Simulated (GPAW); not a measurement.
The compound is HfS (space group P-6m2, No. 187), taken as a cell listed in the Materials Project, as set up for an electronic-structure calculation.

```
CELL_PARAMETERS angstrom
3.38520 0.00000 0.00000
-1.69260 2.93167 0.00000
0.00000 0.00000 3.42924
ATOMIC_POSITIONS crystal
Hf 0.00000 0.00000 0.00000
S 0.66667 0.33333 0.50000
```

Bonds are taken as Hf–S below 2.9 Å. The graph is simplified in the usual way: terminal and isolated atoms are pruned, two-connected atoms become edges.

Derive the underlying net.

The result is a uninodal 6-connected, three-periodic net: Hf and S are 6-connected nodes. It is the acs net, known from WC. It is a single net, without interpenetration.

```
    node  links  point symbol               coordination sequence
Hf and S      6       4^9.6^6  6 20 42 74 114 164 222 290 366 452
```

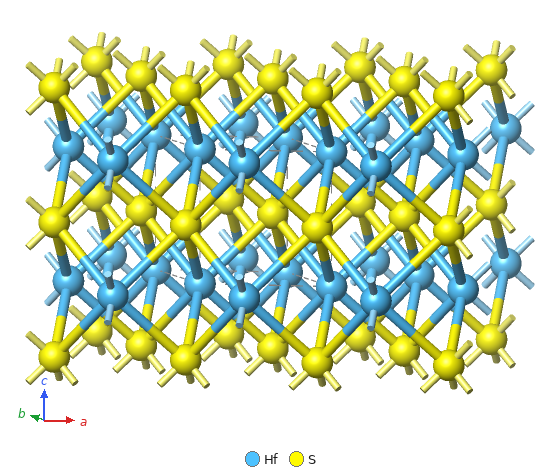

Nodes are coloured by element. Short stubs are edges that leave the cut-out.

Timing: the PBE single point behind this (2 atoms in its input) took 15 s on one thread of Arm Neoverse V2. The host was shared, so the time is rough.
